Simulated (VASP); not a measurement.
SrF2

```yaml
crystal:
  lattice:
    - [5.79960, 0.00000, 0.00000]
    - [0.00000, 5.79960, 0.00000]
    - [0.00000, 0.00000, 5.79960]
  atoms:
    - { symbol: Sr, position: [0.00000, 0.00000, 0.00000] }
    - { symbol: Sr, position: [0.50000, 0.50000, 0.00000] }
    - { symbol: Sr, position: [0.50000, 0.00000, 0.50000] }
    - { symbol: Sr, position: [0.00000, 0.50000, 0.50000] }
    - { symbol: F, position: [0.75000, 0.25000, 0.25000] }
    - { symbol: F, position: [0.25000, 0.75000, 0.25000] }
    - { symbol: F, position: [0.25000, 0.25000, 0.75000] }
    - { symbol: F, position: [0.75000, 0.75000, 0.75000] }
    - { symbol: F, position: [0.25000, 0.25000, 0.25000] }
    - { symbol: F, position: [0.75000, 0.75000, 0.25000] }
    - { symbol: F, position: [0.75000, 0.25000, 0.75000] }
    - { symbol: F, position: [0.25000, 0.75000, 0.75000] }
```

Space group Fm-3m.

Computed with VASP Kohn-Sham DFT of a periodic cell, PBE, VASP PAW PBE potentials, gw, light in VASP 6.6.1.

Question: Predict the valence pseudo-density and electron localisation function between the atoms.

Answer: Sr–F (2.51 Å): ρ at the midpoint is about 0.22 e/Å³; the ELF is about 0.05 at the midpoint (an ionic contact with no shared pair).

Question: Metal or insulator at this level of theory?

Answer: It is gapped, with a Kohn–Sham gap of 6.9 eV on the k-point mesh, an upper bound to the gap of this method.

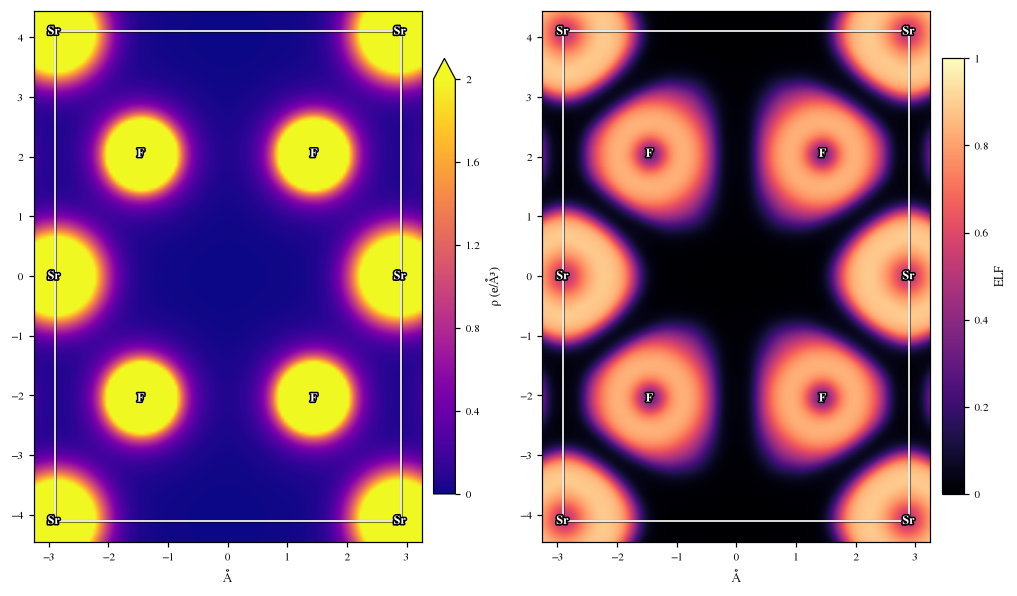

Computed valence pseudo-density and electron localisation function on the (011) plane of the conventional cell, in this order. 

Core electrons are frozen (PAW), and the valence fields are smoothed inside the atomic spheres.

Run time: the PBE single point behind this (3 atoms in its input) took 24 s of wall time on one MPI rank of Intel Xeon Platinum 8559C (Emerald Rapids). The command was `mpirun -np 1 vasp_std > vasp.out`. The host was shared, so the time is rough.
